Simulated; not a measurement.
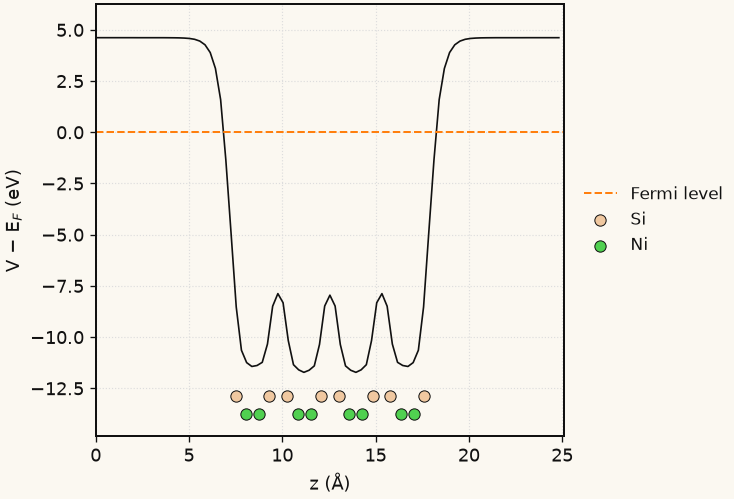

Plane-averaged electrostatic potential energy of an electron across the slab; circles at the bottom mark the heights of the atoms.

The material is a (001) slab cut from SiNi (Pnma), unrelaxed, ended by Si planes, 16 atoms in the cell; a = 3.36 Å, b = 5.09 Å, c = 25.10 Å, α = 90.00°, β = 90.00°, γ = 90.00°.

Level of theory: DFT PBEsol, scalar-relativistic, plane waves, PAW, no spin polarisation, 10×7×1 k mesh, 420 eV cutoff, Gaussian smearing of 0.1 eV.

> Read off the work function of each face.

The work function is 4.61 eV, the same on both faces. The two vacuum levels agree, so the slab has no net dipole along its normal.

> How thick are slab and vacuum?

The outermost atoms are 10.1 Å apart, which leaves 15.0 Å of vacuum in a cell 25.1 Å high.

The run has no spin polarisation, so a magnetic state may lie lower. The atoms aren't at rest in this cell (largest force 0.8 eV/Å), so the relaxed material can differ.

Time and hardware: the PBEsol single point behind this (16 atoms in its input) took 2.1 min on 2 threads of Intel Xeon Platinum 8259CL (Skylake/Cascade Lake), with a peak memory of 1.3 GiB. The host was shared, so the time is rough. The program was a development build.
